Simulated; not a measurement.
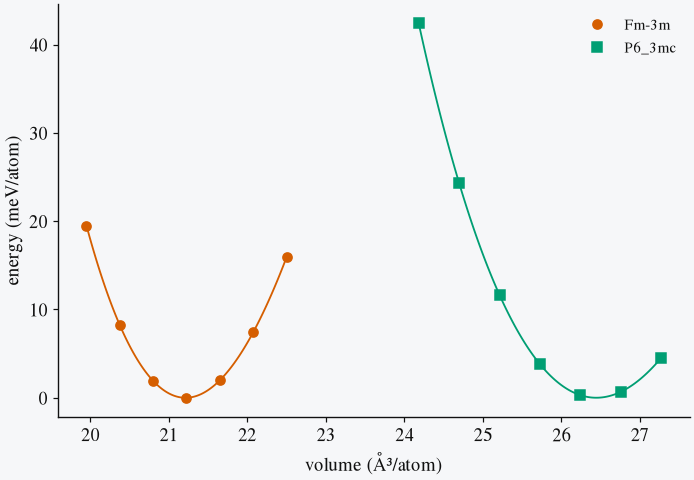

Caption: Energy against volume, with one curve for each structure, for InP. Each energy curve has its own zero, so the curves don't rank the structures.

Settings that differ: Fm-3m: k mesh 8×8×8; P6_3mc: k mesh 7×7×4.

The fitted equilibrium volumes, smallest first, are Fm-3m 21.215, P6_3mc 26.445 Å³/atom. The fitted bulk moduli, smallest first, are P6_3mc 59.4, Fm-3m 73.6 GPa.

Calculation: plane-wave DFT, no spin polarisation; energies at scaled volumes of the given cell, shape and fractions fixed, counted from the fit's minimum, third-order Birch-Murnaghan fit. Level: PBE.

| setting | value |
| --- | --- |
| occupations | Fermi–Dirac |
| smearing width | 0.05 eV |
| potentials | built-in PAW |
| wave cutoff | 420 eV |
| density cutoff | 1680 eV |

Time and hardware: of two timed runs behind this (PBE equation of state), the shorter took 6.5 s of wall time and the longer 69 s, on 1 to 2 threads of Intel Xeon Platinum 8259CL (Skylake/Cascade Lake) or Intel Xeon at 2.3 GHz. Shared hosts; development build.
